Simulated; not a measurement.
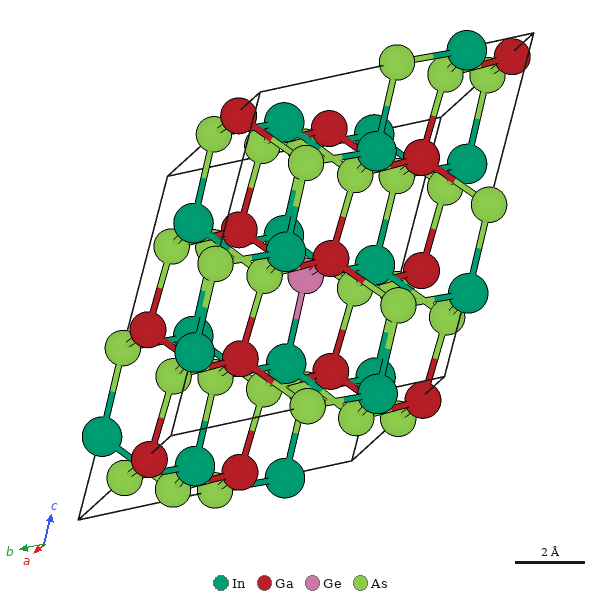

The crystal in a ball-and-stick representation, seen from a general direction. The frame is the supercell; atoms at its boundary are shown with their periodic copies. The host is InGaAs2, in a cell of 32 sites, and the cell is neutral.

> Spot the defect.

Germanium on an arsenic site (a substitutional impurity). It is bonded to two In and two Ga in a tetrahedral arrangement (about 2.6 Å to In, 2.5 Å to Ga).

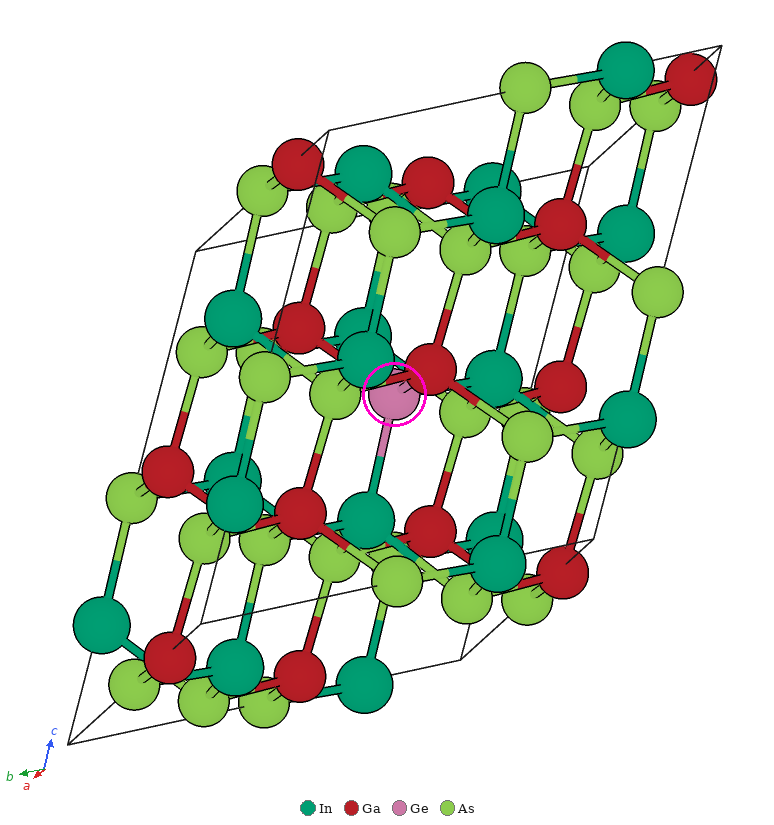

The same cell with a ring at the defect's site.

The atoms were relaxed in the host's cell with DFT PBE, scalar-relativistic, plane waves, PAW.

The PBE relaxation behind this (32 atoms in its input) took 3.1 min of wall time on 4 threads of Intel Xeon 6975P-C (Granite Rapids), with a peak memory of 4.8 GiB. The machine was shared, and the program was a development build.
